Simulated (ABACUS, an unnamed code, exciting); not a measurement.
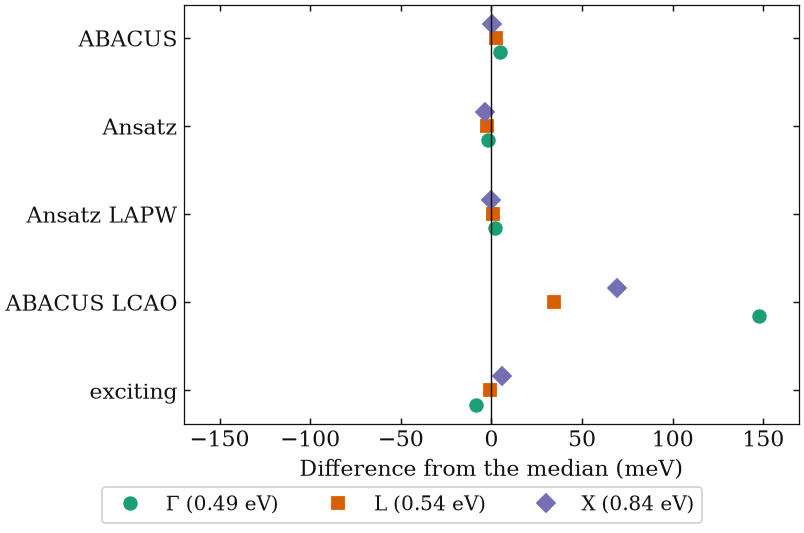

Lowest conduction level at each named k point, counted from the valence-band top at Γ, for zincblende GaSb, space group F-43m, 2 atoms in the primitive cell, volume scaled by a factor 0.94; cubic a = 5.993 Å. Five runs by three programs used PBE (no spin polarisation, no spin-orbit coupling) on the same cell and 8×8×8 k mesh. The plot shows each result less the median of the plane-wave and all-electron runs, which the legend gives. The cell is at 6 GPa in ABACUS.

> What spread should one expect between these programs?

The plane-wave and all-electron programs (ABACUS, exciting, unnamed-code LAPW and the unnamed code) agree within 14 meV at these points. ABACUS LCAO departs by up to +148 meV (at Γ).

| program | kind | valence electrons | Γ (eV) | L (eV) | X (eV) |
| --- | --- | --- | --- | --- | --- |
| exciting | all-electron | – | 0.479 | 0.542 | 0.848 |
| ABACUS LCAO | local basis | 28 | 0.635 | 0.577 | 0.911 |
| unnamed-code LAPW | all-electron | – | 0.489 | 0.543 | 0.841 |
| unnamed code | plane waves | 28 | 0.485 | 0.540 | 0.838 |
| ABACUS | plane waves | 28 | 0.492 | 0.545 | 0.842 |

Settings. all-electron LAPW+lo, shipped species files, valence relativity iora*, Fermi-Dirac smearing of 0.05 eV (exciting). PseudoDojo NC SR 0.4.1 PBE standard, DZP LCAO (the cutoffs set its grid) basis, Fermi-Dirac smearing of 0.05 eV (ABACUS). all-electron LAPW, Fermi-Dirac smearing of 0.05 eV (unnamed code). unnamed-code NC, 1088 eV cutoff, Fermi-Dirac smearing of 0.05 eV (unnamed code). PseudoDojo NC SR 0.4.1 PBE standard, 1102 eV cutoff, Fermi-Dirac smearing of 0.05 eV (ABACUS 3.10.1).

Spin-orbit coupling is left out, which matters for Sb. LDA, GGA and most meta-GGA functionals understate gaps. ABACUS LCAO: the atomic orbitals were generated for these runs and aren't a published set. ABACUS LCAO: the basis of atomic orbitals isn't converged, which shifts gaps and empty levels.

Wall-clock times with 2 atoms in the input: PBE single point in the unnamed code (2 runs), 5.4 to 19 s each on 1 to 2 threads. They ran on various Arm Neoverse and Intel Xeon processors. The hosts were shared with other jobs. The unnamed code was a development build.
